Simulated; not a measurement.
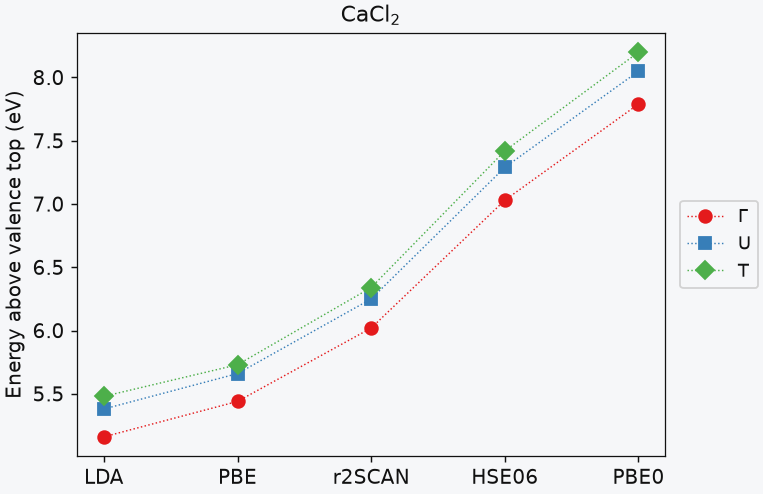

Lowest conduction level at each named k point, counted from the valence-band top at Γ, by several methods on one cell of CaCl2, space group Pnnm (No. 58), 6 atoms in the cell, relaxed with r2SCAN; a = 6.25 Å, b = 6.49 Å, c = 4.16 Å, α = 90.00°, β = 90.00°, γ = 90.00°. All runs are without spin-orbit coupling and carry no moments. In reduced coordinates of the cell that was run, U is (0, 0.5, 0.5) and T is (0.5, 0.5, 0).

### Does PBE0 shift these levels rigidly from PBE?

The shifts are +2.35 eV at Γ, +2.39 eV at U and +2.47 eV at T, and at points that aren't plotted +2.54 eV (X), +2.42 eV (Z), +2.44 eV (Y), +2.47 eV (S) and +2.53 eV (R): over the named points that both runs hold, a spread of 0.19 eV on a mean of 2.45 eV, so one shift describes them well.

### How do the methods rank at Γ?

From low to high: LDA 5.16, PBE 5.44, r2SCAN 6.02, HSE06 7.03, PBE0 7.79 eV.

### Do the methods agree on which of these conduction levels is lowest?

Yes: all put it at Γ.

```csv
method,program,Γ (eV),U (eV),T (eV)
LDA,unnamed code,5.16,5.38,5.48
PBE,unnamed code,5.44,5.66,5.73
r2SCAN,unnamed code,6.02,6.25,6.34
HSE06,unnamed code,7.03,7.29,7.42
PBE0,unnamed code,7.79,8.05,8.20
```

Settings. LDA: built-in PAW set, 4×4×6 k mesh, 420 eV cutoff, fixed occupations. PBE: built-in PAW set, 4×4×6 k mesh, 420 eV cutoff, Fermi-Dirac smearing of 0.02 eV. r2SCAN: built-in PAW set, 4×4×6 k mesh, 500 eV cutoff, fixed occupations. HSE06: built-in PAW set, 2×2×4 k mesh, 420 eV cutoff, fixed occupations. PBE0: built-in PAW set, 2×2×4 k mesh, 420 eV cutoff, fixed occupations.

These are five of the 6 methods that were run on this cell. The cell comes from a database of computed structures, and whether it is the stable form of this composition wasn't checked. LDA, r2SCAN, HSE06 and PBE0: the PAW data sets were made with another functional. LDA, GGA and most meta-GGA functionals understate gaps. HSE06 and PBE0: the k mesh is coarse, so the values aren't converged, least of all with exact exchange. In reduced coordinates of the cell that was run, X is (0, 0, 0.5), Z is (0, 0.5, 0), Y is (0.5, 0, 0), S is (0.5, 0, 0.5) and R is (0.5, 0.5, 0.5).

Wall time of the runs with 6 atoms in the input: LDA single point, 4.7 s on 2 threads; PBE band structure, 8 s on 2 threads; r2SCAN single point, 8.2 s on 2 threads; PBE0 single point, 14 s on one NVIDIA H100 GPU, with 2 threads; HSE06 single point, 18 s on one NVIDIA H100 GPU, with 2 threads. They ran on 2 threads of AMD EPYC 7R13 (Zen 3), plus one NVIDIA H100 GPU for 2 of the runs. This isn't a like-for-like benchmark. The hosts were shared with other jobs. The program was a development build.
